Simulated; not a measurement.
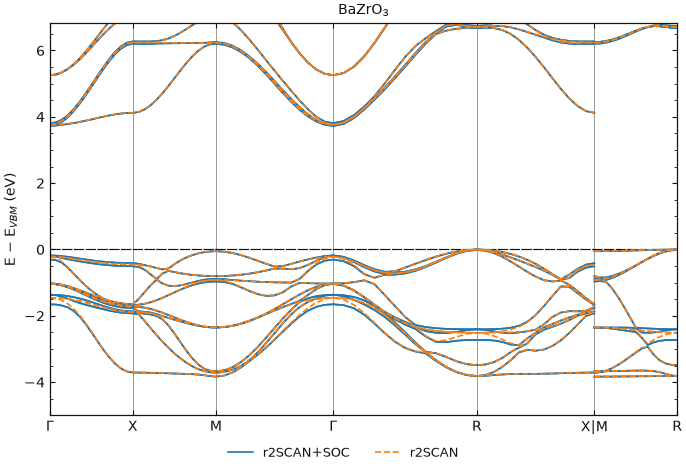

Band structures of cubic perovskite-type BaZrO3, space group Pm-3m, 5 atoms in the cell (cubic a = 4.191 Å), by two methods on the same cell. Each is counted from its own valence-band top.

> What changes from one method to the other?

r2SCAN+SOC gives a gap of 3.73 eV along the path and r2SCAN gives a gap of 3.76 eV along the path.

Settings. r2SCAN+SOC: built-in PAW, spin-orbit coupling, no magnetisation, 5×5×5 k mesh, 500 eV cutoff, Fermi-Dirac smearing of 0.05 eV. r2SCAN: built-in PAW, no spin polarisation, no spin-orbit coupling, 6×6×6 k mesh, 500 eV cutoff, Fermi-Dirac smearing of 0.05 eV.

The PAW data sets were made with another functional. LDA, GGA and most meta-GGA functionals understate gaps.

Cost: of two timed runs behind this (inputs of 5 atoms), the shorter needed 6.7 s of wall time and the longer 56 s, on 2 threads of Intel Xeon Platinum 8259CL (Skylake/Cascade Lake). The hosts were shared with other jobs. The program was a development build.
